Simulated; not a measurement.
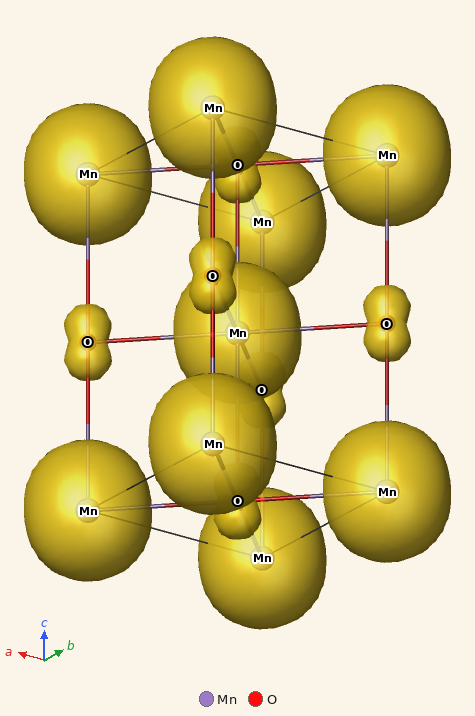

Figure 1: MnO. Isosurface of the spin density at +0.2 e/Å³ (yellow), seen at an oblique angle. Sticks mark near contacts.

Space group I4/mmm; computed pressure about 3 GPa in this cell; spin-polarised.

The calculation used an electronic-structure code, DFT PBE, scalar-relativistic, plane waves, PAW.

In a PAW calculation such maps are meaningful between the atoms, not at the nuclei.

```
Mn O
1.0
     2.09098   -2.09098    0.00000
     2.09098    2.09098    0.00000
     0.00000    0.00000    5.01836
Mn O
2 2
Direct
  0.00000 0.00000 0.00000
  0.50000 0.50000 0.50000
  0.50000 0.50000 0.00000
  0.00000 0.00000 0.50000
```

Question: Which atoms carry the moments, and with what signs?

Answer: The largest spin moments sit on Mn: +3.8 μB (×2) in one cell of 4 atoms, with smaller moments on other sites: O (up to +0.21 μB): parallel main moments, as they must be, since the calculation's own cell holds one magnetic site. The cell of the calculation (2 atoms) carries 4.5 μB of net spin moment.

The PBE single point behind this (2 atoms in its input) needed 52 s on one thread of Arm Neoverse V1, with a peak memory of 0.63 GiB. The host was shared, so the time is rough. The program was a development build.
